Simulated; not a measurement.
# LiHg3: a relaxation

The task: find the equilibrium cell of LiHg3.

Program: an electronic-structure code. Level of theory: DFT PBEsol, scalar-relativistic, plane waves, PAW. These are calculated values, not measurements.

## Step 1: Starting point

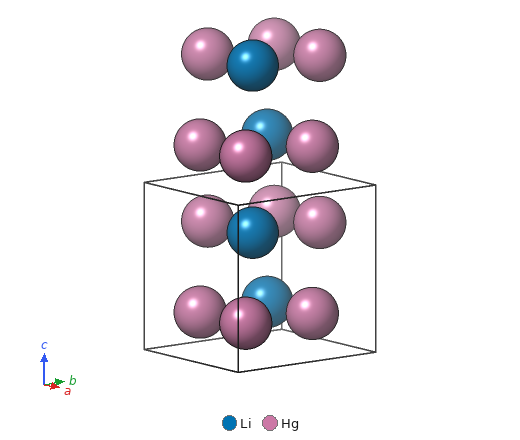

The starting structure, seen slightly off an axis (lithium blue, mercury pink). 1×1×2 cells are drawn.

Coordinates:

```
Li Hg
1.0
     6.52643    0.00000    0.00000
    -3.26321    5.65205    0.00000
     0.00000    0.00000    4.71046
Li Hg
2 6
Cartesian
  3.2632 1.8840 3.5328
  0.0000 3.7680 1.1776
  0.0000 1.9432 3.5328
  1.5804 4.6805 3.5328
  -1.5804 4.6805 3.5328
  3.2632 3.7089 1.1776
  1.6828 0.9716 1.1776
  4.8436 0.9716 1.1776
```

The structure comes from the Materials Project (structure only).

## Step 2: A first look at the start

input.yaml

```yaml
crystal:
  lattice:
    - [6.5264294368, 0.0, 0.0]
    - [-3.2632147184, 5.6520536883, 0.0]
    - [0.0, 0.0, 4.7104625]
  atoms:
    - { symbol: Li, position: [0.66666667, 0.33333333, 0.75] }
    - { symbol: Li, position: [0.33333333, 0.66666667, 0.25] }
    - { symbol: Hg, position: [0.1718989, 0.3437978, 0.75] }
    - { symbol: Hg, position: [0.6562022, 0.8281011, 0.75] }
    - { symbol: Hg, position: [0.1718989, 0.8281011, 0.75] }
    - { symbol: Hg, position: [0.8281011, 0.6562022, 0.25] }
    - { symbol: Hg, position: [0.3437978, 0.1718989, 0.25] }
    - { symbol: Hg, position: [0.8281011, 0.1718989, 0.25] }
basis:
  ecutwfc: 420
kpoints:
  mp_grid: { grid: [3, 3, 4] }
hamiltonian:
  xc: pbesol
scf:
  occupations: { method: gaussian, width: 0.1 }
output:
  forces: true
  stress: true
  eigenvalues: true
```

Run with:

```bash
> dft run input.yaml --threads 2 --pin off --max-ram 5120MiB --backend cpu --events-out ev --progress --plain --runs-dir out
```

Log, cut to the lines that bear on the results:

```text
[...]
SCF converged after 7 iterations
Free energy (F): -82416.062699 eV
[...]
E sigma→0 (E₀):  -82416.058122 eV
Entropy (-TS):   -0.009155 eV (-1.144 meV/atom)
Fermi energy:    12.590909 eV
[...]
--- Forces (eV/Å), atoms counted from 1 ---
  atom   1  Li    -0.00000000     0.00000000     0.00000000
  atom   2  Li     0.00000000    -0.00000000     0.00000000
  atom   3  Hg     0.00000000     0.15116204     0.00000000
  atom   4  Hg    -0.13091017    -0.07558102     0.00000000
  atom   5  Hg     0.13091017    -0.07558102     0.00000000
  atom   6  Hg     0.00000000    -0.15116204     0.00000000
  atom   7  Hg     0.13091017     0.07558102     0.00000000
  atom   8  Hg    -0.13091017     0.07558102     0.00000000
[...]
--- Stress (GPa, compression-positive) ---
       -2.154759       0.000000       0.000000
       -0.000000      -2.154759       0.000000
        0.000000       0.000000      -0.418133
  P = ⅓ Tr σ = -1.5759 GPa (-15.759 kbar)
--- Band table (eV; the first three rows and the last of 9) ---
[...]
```

Run time: 0.97 s. Hardware: 2 threads of AMD EPYC 9R45 (Zen 5), shared host; peak memory 0.55 GiB.

From the probe: pressure -1.6 GPa, largest force 0.15 eV/Å, gap on this mesh none (metal). The gap decides the next run's mesh: 6×6×8 points.

(Part 1 of 3 ends here.)
